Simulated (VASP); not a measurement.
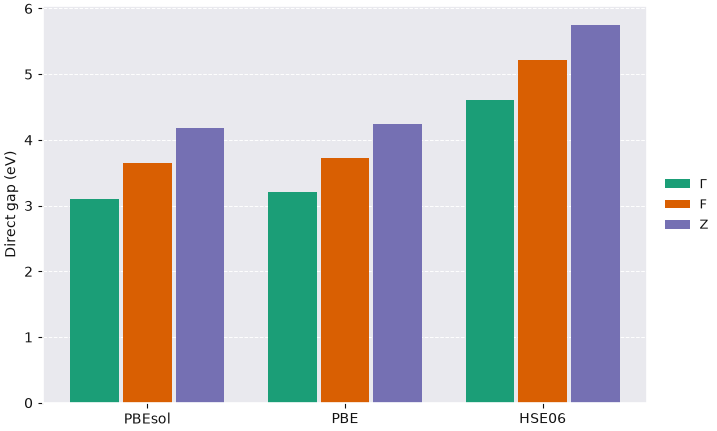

Direct gap at each named k point, by several methods on one cell of ZnCl₂, space group R-3m, 3 atoms in the primitive cell; a = 3.774 Å, c = 17.765 Å (hexagonal axes). All runs are without spin-orbit coupling and carry no moments. In reduced coordinates of the cell that was run, F is (0.5, 0.5, 0) and Z is (0.5, 0.5, 0.5). The cell is at −6 GPa in PBE. In some of the methods the smallest gap is indirect or lies off these points.

Does HSE06 open these direct gaps by one amount over PBE?

The shifts are +1.40 eV at Γ, +1.50 eV at F and +1.51 eV at Z, and at points that aren't plotted +1.57 eV (L): over the named points that both runs hold, a spread of 0.17 eV on a mean of 1.49 eV, so one shift describes them well.

How do the methods rank at Γ?

From low to high: PBEsol 3.10, PBE 3.20, HSE06 4.60 eV.

```csv
method,program,Γ (eV),F (eV),Z (eV)
PBEsol,VASP,3.10,3.65,4.18
PBE,VASP,3.20,3.72,4.24
HSE06,VASP,4.60,5.22,5.75
```

Settings. PBEsol: VASP PAW PBE potentials, release 64 (Zn, Cl), 8×8×8 k mesh, 520 eV cutoff, Gaussian smearing of 0.02 eV (VASP 6.6.1). PBE: VASP PAW PBE potentials, release 64 (Zn_GW, Cl_GW), 8×8×8 k mesh, 550 eV cutoff, Gaussian smearing of 0.02 eV (VASP). HSE06: HSE06 with D3(BJ) dispersion, VASP PAW PBE potentials, release 64 (Zn, Cl), 4×4×4 k mesh, 500 eV cutoff, Fermi-Dirac smearing of 0.02 eV (VASP).

These are three of the 4 methods that were run on this cell. The cell's inner coordinates are idealised or old. PBEsol and HSE06: the PAW data sets were made with another functional. LDA, GGA and most meta-GGA functionals understate gaps. HSE06: the k mesh is coarse, so the values aren't converged, least of all with exact exchange. Over all k points computed the smallest gap is 3.03 eV in PBEsol and 3.13 eV in PBE, from the valence top at a point off the named ones to the conduction bottom at Γ. In reduced coordinates of the cell that was run, L is (0.5, 0, 0).

Timing: 3 timed runs behind this (inputs of 3 atoms) took 1.7 to 22 min of wall time each, on one MPI rank of Intel Xeon 6975P-C (Granite Rapids) or Intel Xeon Platinum 8375C (Ice Lake). For example: PBE single point, 1.7 min; PBEsol single point, 5.4 min. Launch command: `mpirun -np 1 vasp_std > vasp.out`. The times give a sense of scale, and aren't a controlled comparison. The hosts were shared, so the times are rough.
